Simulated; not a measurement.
```xyz
8
Lattice="0.0000 0.0000 3.8067 3.8093 0.0000 0.0000 0.0000 9.8729 -1.1420" Properties=species:S:1:pos:R:3 pbc="T T T"
Sn    2.8570    8.5517    0.3807
Sn    2.8570    3.6153    0.3807
Sn    0.9523    1.3212    2.2840
Sn    0.9523    6.2577    2.2840
O     2.8570    2.4676    2.2840
O     2.8570    7.4041    2.2840
O     0.9523    7.4053    0.3807
O     0.9523    2.4688    0.3807
```

Space group P2₁/m; a cell that goes back to a database of computed crystals (as listed there, or changed since), not necessarily the ambient phase; not relaxed (largest force 0.4 eV/Å).

Method: DFT r2SCAN, scalar-relativistic, plane waves, PAW.

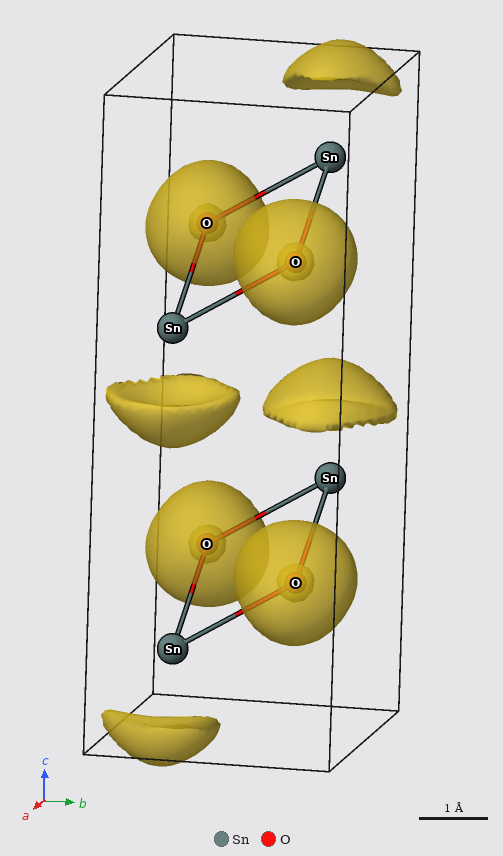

SnO. Isosurface of the electron localisation function at 0.6 (yellow), seen slightly off an axis. Core shells and regions of very low density are left out. Sticks mark near contacts.

Core electrons are frozen (PAW), and the valence fields are smoothed inside the atomic spheres.

Q: Identify the bonds, lone pairs and shells in this picture.

A: At this value the surface marks out four lobes on Sn, pointing away from the bonds (lone pairs) and four regions wrapped around O (the valence shell of each), counted in one cell of 8 atoms. Regions shared between cells count once.

Values along some short contacts:
Sn–O (2.22 Å): the ELF peaks at about 0.85 in the valence shell of O, 0.6 Å from its nucleus, and is about 0.20 at the midpoint: no shared electron pair shows on this line.

The r2SCAN single point behind this (8 atoms in its input) took 15 s (wall time) on 2 threads of AMD EPYC 9R45 (Zen 5), with a peak memory of 1 GiB. Command: `dft run input.yaml --threads 2 --pin off --max-ram 5120MiB --backend cpu --events-out ev --progress --plain --runs-dir out`. The host was shared with other jobs. The program was a development build.
